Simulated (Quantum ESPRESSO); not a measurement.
**Energy of BN along an even scaling of the cell**

System: BN (4 atoms in the cell).
Method: Kohn-Sham DFT of a periodic cell, PBEsol, GBRV 1.5 PBEsol, no spin polarisation (Quantum ESPRESSO 7.5).

The 7 runs differ only in the geometry, by an even scaling of the cell at fixed fractional positions. The structure derives from a Materials Project entry.

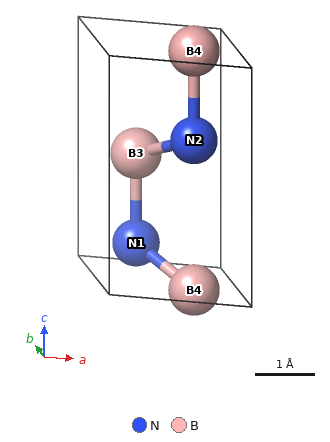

Figure 1. The structure of run 4 (ball-and-stick view of the cell of the calculation, seen slightly off an axis; atoms are numbered from 1 in the order of the input).

### Input of run 4
```
&CONTROL
  calculation = 'scf'
  prefix = 'pwscf'
  outdir = './tmp'
  pseudo_dir = './pseudo'
  tstress = .true.
  disk_io = 'nowf'
/
&SYSTEM
  ibrav = 0
  nat = 4
  ntyp = 2
  ecutwfc = 45
  ecutrho = 360
  nbnd = 14
  occupations = 'smearing'
  smearing = 'fd'
  degauss = 0.00367493
/
&ELECTRONS
  conv_thr = 8d-10
  electron_maxstep = 120
  mixing_beta = 0.5
/
ATOMIC_SPECIES
N     14.0070 n_pbesol_v1.2.uspp.F.UPF
B     10.8100 b_pbesol_v1.4.uspp.F.UPF
CELL_PARAMETERS angstrom
   2.5539396017    0.0000000000    0.0000000000
  -1.2769698009    2.2117765748    0.0000000000
   0.0000000000    0.0000000000    4.2268550000
ATOMIC_POSITIONS crystal
N      0.3333333333    0.6666666667    0.1252760000
N      0.6666666667    0.3333333333    0.6252760000
B      0.3333333333    0.6666666667    0.4997240000
B      0.6666666667    0.3333333333    0.9997240000
K_POINTS automatic
12 12 6 0 0 0
```

Command:
```bash
OMP_NUM_THREADS=1 mpirun -n 2 pw.x -nk 2 -in pw.in > pw.out
```

Lattice vectors (Å) and fractional positions of run 4:
```
   2.553940    0.000000    0.000000
  -1.276970    2.211777    0.000000
   0.000000    0.000000    4.226855
N   0.333333  0.666667  0.125276
N   0.666667  0.333333  0.625276
B   0.333333  0.666667  0.499724
B   0.666667  0.333333  0.999724
```

Run 5 differs from it as follows:
```diff
-   2.5539396017    0.0000000000    0.0000000000
-  -1.2769698009    2.2117765748    0.0000000000
-   0.0000000000    0.0000000000    4.2268550000
+   2.5708536019    0.0000000000    0.0000000000
+  -1.2854268010    2.2264245287    0.0000000000
+   0.0000000000    0.0000000000    4.2548482330
```

### Results, with one run withheld

| run | volume per atom (Å³) | free energy per atom, from the lowest run given (meV) | pressure (GPa) | gap on the mesh (eV) |
| --- | --- | --- | --- | --- |
| 1 | 5.611 | 16.36 | 20.00 | 4.86 |
| 2 | 5.730 | 4.89 | 10.73 | 4.90 |
| 3 | 5.850 | 0.00 | 2.29 | 4.94 |
| 4 | 5.969 | 1.12 | −5.37 | 4.97 |
| 5 | 6.088 | ? | ? | ? |
| 6 | 6.208 | 19.21 | −18.70 | 5.03 |
| 7 | 6.327 | 35.26 | −24.47 | 5.05 |

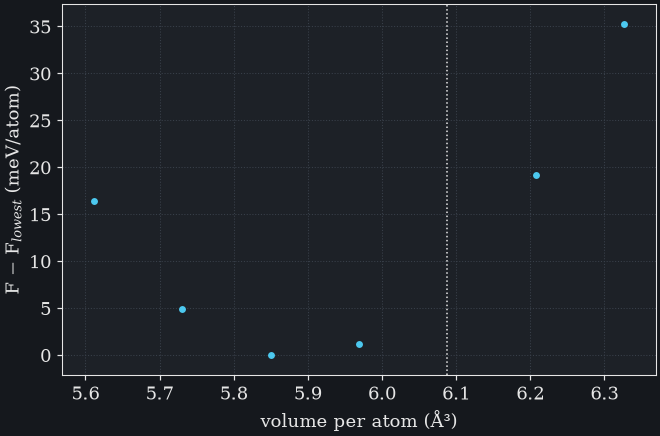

Figure 2. Free energy per atom of the runs given; the dotted line marks run 5.

Fit the runs given and predict run 5.

A cubic polynomial in V^(−2/3) (the Birch–Murnaghan form), fitted to the 6 runs given, misses them by at most 0.02 meV per atom. With x = V^(−2/3) − 0.30488 Å⁻², it reads F = 0.31949 − 633.86 x + 1.6981e+05 x² − 1.0827e+05 x³ (meV per atom). At run 5 it gives 7.64 meV per atom, and the run itself gives 7.68. The slope of the fit gives a pressure −dF/dV of −12.23 GPa there, and the run prints −12.35 GPa. The two needn't agree exactly: the fit is approximate, and the printed stress carries an error of its own. The fit has its minimum at 5.886 Å³ per atom, where V d²F/dV² gives 385 GPa. Cell shape and fractional positions are held, so this is the stiffness under even scaling; the relaxed bulk modulus wasn't computed. The gap on the mesh goes, without turning, from 4.86 eV in run 1 to 5.05 eV in run 7; run 5 has 5.00 eV. These are gaps of this functional on this mesh, which can miss the band edges; they aren't the measured gap.

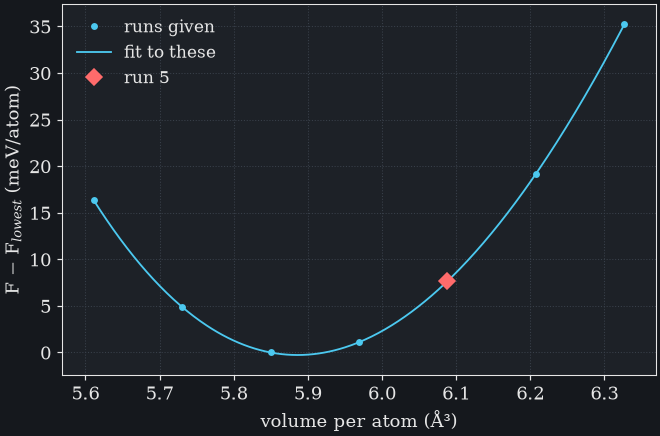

Figure 3. The fit and the withheld run.

### Some lines of the output (run 5)
```
[...]
     number of k points=    76  Fermi-Dirac smearing, width (Ry)=  0.0037
     total energy              =     -53.20842853 Ry
     total energy              =     -53.28611341 Ry
     total energy              =     -53.28851785 Ry
     total energy              =     -53.28880689 Ry
     total energy              =     -53.28887659 Ry
     total energy              =     -53.28889931 Ry
     total energy              =     -53.28889966 Ry
     total energy              =     -53.28889969 Ry
     the Fermi energy is    12.7262 ev
!    total energy              =     -53.28889969 Ry
     The total energy is F=E-TS. E is the sum of the following terms:
     Computing stress (Cartesian axis) and pressure
          total   stress  (Ry/bohr**3)                   (kbar)     P=     -123.49
```

Cost: 7 timed runs behind this (PBEsol single point; inputs of 4 atoms) took 7.9 to 9.2 s of wall time each (median 8.3 s), on 2 MPI ranks of Arm Neoverse V1. The hosts were shared, so the times are rough.
